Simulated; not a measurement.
System: a single 1H layer of WS2, 3 atoms in the cell.

```cif
data_structure
_symmetry_space_group_name_H-M 'P 1'
_symmetry_Int_Tables_number 1
_cell_length_a 3.1835
_cell_length_b 3.1835
_cell_length_c 16.9506
_cell_angle_alpha 90.000
_cell_angle_beta 90.000
_cell_angle_gamma 120.000
_cell_volume 148.77
loop_
_atom_site_label
_atom_site_type_symbol
_atom_site_fract_x
_atom_site_fract_y
_atom_site_fract_z
_atom_site_occupancy
W1 W 0.00000 0.00000 0.00000 1
S1 S 0.33333 0.66667 0.09200 1
S2 S 0.33333 0.66667 0.90800 1
```

r2SCAN, built-in PAW, no spin polarisation, no spin-orbit coupling, 10×10×2 k mesh, 500 eV cutoff.

Predict the main features of the band structure and density of states. The path is Γ–M–K–Γ.

The bands leave a gap. The gap along this path is 1.88 eV, from the valence-band top at Γ to the conduction-band bottom at K; the smallest direct gap, at K, is only slightly larger at 1.92 eV. At K the top valence band lies only 0.03 eV lower. The top valence level at Γ is a single band, not degenerate (spin aside). The top valence band spans 1.3 eV and the lowest conduction band 1.2 eV. The direct gaps are 3.96 eV at M, 1.92 eV at K and 3.06 eV at Γ.

Spin-orbit coupling is left out, which matters for W. The PAW data sets were made with another functional. The measured monolayer has a direct gap at K; the cell width and spin-orbit coupling decide how near Γ comes to the top. LDA, GGA and most meta-GGA functionals understate gaps.

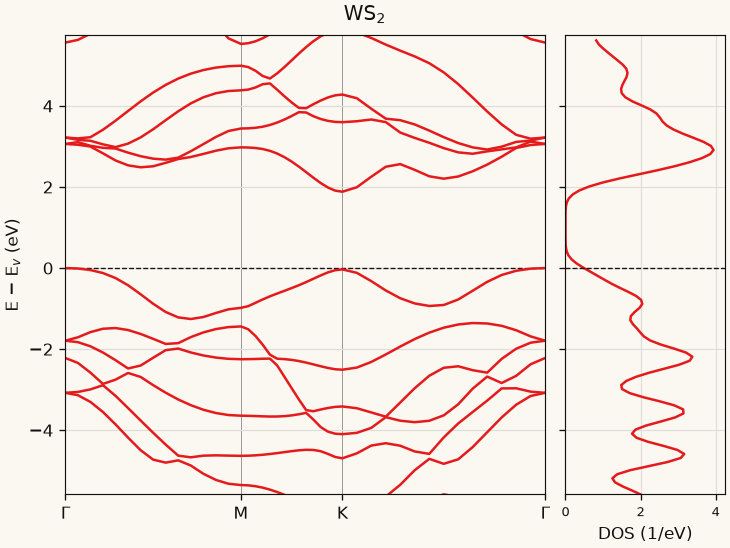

Band structure and density of states. Energies are counted from the top of the valence band. The DOS curve is built from the levels of the k mesh with Gaussians 0.55 eV wide, which also blur the band edges; ripples of that width can come from the mesh.

Timing: the r2SCAN band structure behind this (3 atoms in its input) took 20 s on 2 threads of Arm Neoverse V2, with a peak memory of 0.72 GiB. The command was `dft run input.yaml --threads 2 --pin off --max-ram 5632MiB --backend cpu --events-out ev --progress --plain --runs-dir out`. The host was shared, so the time is rough. The program was a development build.
